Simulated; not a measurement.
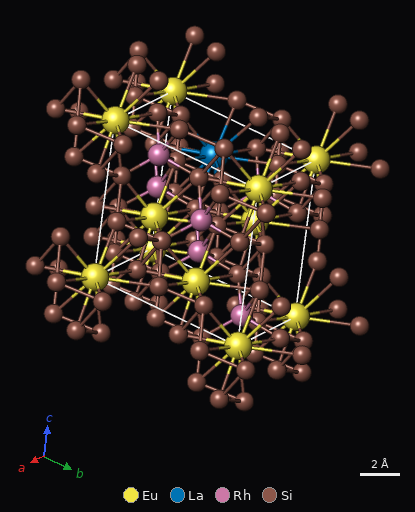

Solid LaEu4Si15Rh5 (set up in P1), before the relaxation. The picture is a ball-and-stick view of the cell of the calculation, seen slightly off an axis.

Level of theory: DFT PBEsol, scalar-relativistic, plane waves, PAW.

Input
```yaml
crystal:
  lattice:
    - [-2.0893241834, 6.2679725502, -4.9052531683]
    - [-6.2679725502, -2.0893241834, 4.9052531683]
    - [6.2679725502, 2.0893241834, 4.9052531683]
  atoms:
    - { symbol: Eu, position: [-0.0006689393, 0.0051695611, 0.0033906693], spin: 6.0 }
    - { symbol: Eu, position: [0.8005234268, 0.6009637855, 0.1997915551], spin: 6.0 }
    - { symbol: Eu, position: [0.3976589746, 0.7950328943, 0.5952878931], spin: 6.0 }
    - { symbol: Eu, position: [0.6026696821, 0.2012729215, 0.4020280875], spin: 6.0 }
    - { symbol: La, position: [0.1977548262, 0.3983245401, 0.802211653] }
    - { symbol: Rh, position: [0.0020591774, 0.6545564339, 0.6522849932] }
    - { symbol: Rh, position: [0.7957348475, 0.2475568411, 0.8515108652] }
    - { symbol: Rh, position: [0.397328028, 0.4527250803, 0.2519631044] }
    - { symbol: Rh, position: [0.6036374303, 0.8609147113, 0.0607079684] }
    - { symbol: Rh, position: [0.1982139687, 0.0553670375, 0.4512387244] }
    - { symbol: Si, position: [0.1989323893, 0.8147064036, 0.2157997311] }
    - { symbol: Si, position: [0.0021753022, 0.4139683003, 0.4146147428] }
    - { symbol: Si, position: [0.60289481, 0.618069653, 0.8153356743] }
    - { symbol: Si, position: [0.7986132901, 0.022261739, 0.6193084604] }
    - { symbol: Si, position: [0.4012331457, 0.2177706676, 0.0169678691] }
    - { symbol: Si, position: [0.902303536, 0.064930794, 0.3658796036] }
    - { symbol: Si, position: [0.6992289395, 0.657509011, 0.5639665498] }
    - { symbol: Si, position: [0.29729431, 0.8613895237, 0.9643725189] }
    - { symbol: Si, position: [0.4943960758, 0.261480035, 0.7634275026] }
    - { symbol: Si, position: [0.1026651938, 0.4693960209, 0.1671250781] }
    - { symbol: Si, position: [0.3012964402, 0.3616013689, 0.466734234] }
    - { symbol: Si, position: [0.0978628818, 0.9610292204, 0.6632554486] }
    - { symbol: Si, position: [0.7048191398, 0.1708708367, 0.0692615946] }
    - { symbol: Si, position: [0.9010849354, 0.5671553137, 0.8667333947] }
    - { symbol: Si, position: [0.4947428489, 0.763793243, 0.2602775333] }
basis:
  ecutwfc: 420
kpoints:
  mp_grid: { grid: [4, 4, 4] }
hamiltonian:
  xc: pbesol
scf:
  occupations: { method: gaussian, width: 0.05 }
  lower_state_search: "off"
output:
  forces: true
  stress: true
  eigenvalues: true
  populations: true
  hubbard: { sites: [{ species: Eu, l: f }] }
  write_density: true
  write_potential: true
  elf: true
  volumetric_format: npy
magnetization:
  spin_polarized: true
relax:
  adjacent_minimum: "off"
  f_tol: 0.03
  max_steps: 45
  cell: { stress_tol: 0.2 }
checkpoint:
  read: start.run
  write: ck
  compress: false
  write_wavefunctions: false
  write_every: 100000
```

Command:
```bash
dft run input.yaml --threads 8 --pin off --max-ram 14336MiB --backend cpu --events-out ev --progress --plain --runs-dir out
```

Question: What does the optimiser find from here?

Answer: Si14 moves most relative to the cell: 0.063 Å roughly along [−1 −3 −1]. By element the largest moves are Si 0.063 Å, Rh 0.051 Å, Eu 0.050 Å, La 0.029 Å. Cell: a = b = c 8.229 → 8.231 Å (0.0 %). Volume +0.1 %. Some distances before and after: Si14–Si17 2.662 → 2.558 Å, Eu3–Si23 3.409 → 3.315 Å, Rh7–Si14 2.259 → 2.346 Å, Si14–Si25 2.615 → 2.540 Å. Bond angles that change, for instance: Si14–Rh7–Si23 120.4° → 116.4°, Si23–Rh7–Si24 122.9° → 125.8°. After 3 accepted moves (4 points after the start) the energy has fallen by 0.188 eV per cell of the calculation. Largest force component: 1.2 eV/Å at the start, 0.0069 eV/Å at the end. The pressure goes from 0.17 to −0.01 GPa. The SCF was repeated once at an unchanged geometry on a basis and grid sized afresh for the cell, which shifted the energy by 0.2 meV per cell of the calculation at most.

After the run, drawn alike:

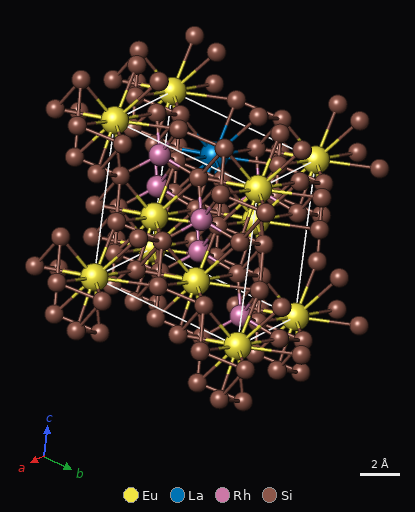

Limits of the set-up: 4f states are treated without a Hubbard U.

The PBEsol cell relaxation behind this (25 atoms in its input) took 9 min on 8 threads of Intel Xeon Platinum 8488C (Sapphire Rapids), with a peak memory of 5 GiB. The host was shared, so the time is rough. The program was a development build.
